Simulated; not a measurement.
## Run report: RuSi₄₇, geometry relaxation (part 4 of 4)

The same run, continued: RuSi₄₇ (defect cell, 48 atoms in the cell); DFT PBE, scalar-relativistic, plane waves, PAW, spin-polarised; cutoff 420 eV, 2×2×2 k-mesh, Gaussian smearing of 0.02 eV, collinear spins. The structure derives from a Materials Project entry. It belongs to a series of runs on one base structure; here: Ru on a Si site (f), charge +0, atoms relaxed at the host's cell.

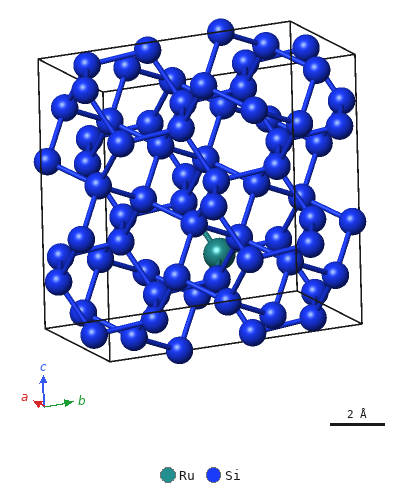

Figure 1. The geometry at step 4 of the log (ball-and-stick view of the cell of the calculation, seen at an oblique angle).

**Input file**
```yaml
crystal:
  lattice:
    - [7.7025612697, 1.0e-10, -6.3650227274]
    - [-3.8512806348, -6.6706137338, -6.3650227274]
    - [-3.8512806349, 6.6706137337, -6.3650227274]
  atoms:
    - { symbol: Ru, position: [0.1456896866, 0.4790230199, 0.3123563532], spin: 2.0 }
    - { symbol: Si, position: [0.3123563532, 0.6456896866, 0.9790230199] }
    - { symbol: Si, position: [0.9790230199, 0.3123563532, 0.6456896866] }
    - { symbol: Si, position: [0.8123563532, 0.6456896866, 0.4790230199] }
    - { symbol: Si, position: [0.4790230199, 0.3123563532, 0.1456896866] }
    - { symbol: Si, position: [0.6456896866, 0.4790230199, 0.8123563532] }
    - { symbol: Si, position: [0.3123563532, 0.1456896866, 0.4790230199] }
    - { symbol: Si, position: [0.9790230199, 0.8123563532, 0.1456896866] }
    - { symbol: Si, position: [0.1456896866, 0.9790230199, 0.8123563532] }
    - { symbol: Si, position: [0.6456896866, 0.9790230199, 0.3123563532] }
    - { symbol: Si, position: [0.8123563532, 0.1456896866, 0.9790230199] }
    - { symbol: Si, position: [0.4790230199, 0.8123563532, 0.6456896866] }
    - { symbol: Si, position: [0.1456896866, 0.3123563532, 0.9790230199] }
    - { symbol: Si, position: [0.3123563532, 0.4790230199, 0.6456896866] }
    - { symbol: Si, position: [0.9790230199, 0.1456896866, 0.3123563532] }
    - { symbol: Si, position: [0.8123563532, 0.4790230199, 0.1456896866] }
    - { symbol: Si, position: [0.4790230199, 0.1456896866, 0.8123563532] }
    - { symbol: Si, position: [0.6456896866, 0.3123563532, 0.4790230199] }
    - { symbol: Si, position: [0.3123563532, 0.9790230199, 0.1456896866] }
    - { symbol: Si, position: [0.9790230199, 0.6456896866, 0.8123563532] }
    - { symbol: Si, position: [0.1456896866, 0.8123563532, 0.4790230199] }
    - { symbol: Si, position: [0.6456896866, 0.8123563532, 0.9790230199] }
    - { symbol: Si, position: [0.8123563532, 0.9790230199, 0.6456896866] }
    - { symbol: Si, position: [0.4790230199, 0.6456896866, 0.3123563532] }
    - { symbol: Si, position: [0.0209769801, 0.3543103134, 0.1876436468] }
    - { symbol: Si, position: [0.1876436468, 0.5209769801, 0.8543103134] }
    - { symbol: Si, position: [0.8543103134, 0.1876436468, 0.5209769801] }
    - { symbol: Si, position: [0.6876436468, 0.5209769801, 0.3543103134] }
    - { symbol: Si, position: [0.3543103134, 0.1876436468, 0.0209769801] }
    - { symbol: Si, position: [0.5209769801, 0.3543103134, 0.6876436468] }
    - { symbol: Si, position: [0.1876436468, 0.0209769801, 0.3543103134] }
    - { symbol: Si, position: [0.8543103134, 0.6876436468, 0.0209769801] }
    - { symbol: Si, position: [0.0209769801, 0.8543103134, 0.6876436468] }
    - { symbol: Si, position: [0.5209769801, 0.8543103134, 0.1876436468] }
    - { symbol: Si, position: [0.6876436468, 0.0209769801, 0.8543103134] }
    - { symbol: Si, position: [0.3543103134, 0.6876436468, 0.5209769801] }
    - { symbol: Si, position: [0.0209769801, 0.1876436468, 0.8543103134] }
    - { symbol: Si, position: [0.1876436468, 0.3543103134, 0.5209769801] }
    - { symbol: Si, position: [0.8543103134, 0.0209769801, 0.1876436468] }
    - { symbol: Si, position: [0.6876436468, 0.3543103134, 0.0209769801] }
    - { symbol: Si, position: [0.3543103134, 0.0209769801, 0.6876436468] }
    - { symbol: Si, position: [0.5209769801, 0.1876436468, 0.3543103134] }
    - { symbol: Si, position: [0.1876436468, 0.8543103134, 0.0209769801] }
    - { symbol: Si, position: [0.8543103134, 0.5209769801, 0.6876436468] }
    - { symbol: Si, position: [0.0209769801, 0.6876436468, 0.3543103134] }
    - { symbol: Si, position: [0.5209769801, 0.6876436468, 0.8543103134] }
    - { symbol: Si, position: [0.6876436468, 0.8543103134, 0.5209769801] }
    - { symbol: Si, position: [0.3543103134, 0.5209769801, 0.1876436468] }
  host:
    lattice:
      - [3.8512806348, 0.0, 0.0]
      - [-1.9256403174, 3.3353068669, 0.0]
      - [0.0, 0.0, 6.3650227274]
    atoms:
      - { symbol: Si, position: [0.3333333333, 0.6666666667, 0.0629309403] }
      - { symbol: Si, position: [0.6666666667, 0.3333333333, 0.5629309403] }
      - { symbol: Si, position: [0.3333333333, 0.6666666667, 0.4370690597] }
      - { symbol: Si, position: [0.6666666667, 0.3333333333, 0.9370690597] }
basis:
  ecutwfc: 420
  xc_grid: 2
kpoints:
  mp_grid: { grid: [2, 2, 2], shift: [0.5, 0.5, 0.5] }
hamiltonian:
  xc: pbe
scf:
  occupations: { method: gaussian, width: 0.02 }
output:
  forces: true
  stress: false
  eigenvalues: true
  populations: true
  charged_corrections:
    defect_position: [0.14568969, 0.47902302, 0.31235635]
    epsilon: [[12.6179, 0.0, 0.0], [0.0, 12.6179, 0.0], [0.0, 0.0, 13.7065]]
  write_density: true
  write_potential: true
  elf: true
  volumetric_format: npy
magnetization:
  spin_polarized: true
relax:
  adjacent_minimum: "off"
  f_tol: 0.025
  max_steps: 45
```

Launch command:
```bash
dft run input.yaml --threads 4 --pin off --max-ram 6144MiB --backend cpu --events-out ev --progress --plain --runs-dir out
```

**Key numbers**

| quantity | value |
| --- | --- |
| outcome | converged |
| electrons treated | 204 |
| free energy | −35760.1487 eV |
| Fermi energy | 6.324 eV |
| gap on the k-point mesh | 0.98 eV |
| net moment of the cell | 0.00 μB |
| integrated absolute moment | 0.00 μB |
| final volume | 981.12 Å³ |
| largest force (length of the vector) at the end | 0.016 eV/Å |
| hardware | 4 threads of Arm Neoverse V1, 24 GiB of memory available, shared host |
| wall time | 2.5 min (CPU time 9.9 min) |
| peak memory | 2.9 GiB |

**Remarks**

Warnings of the run: starting moments were lost or changed.
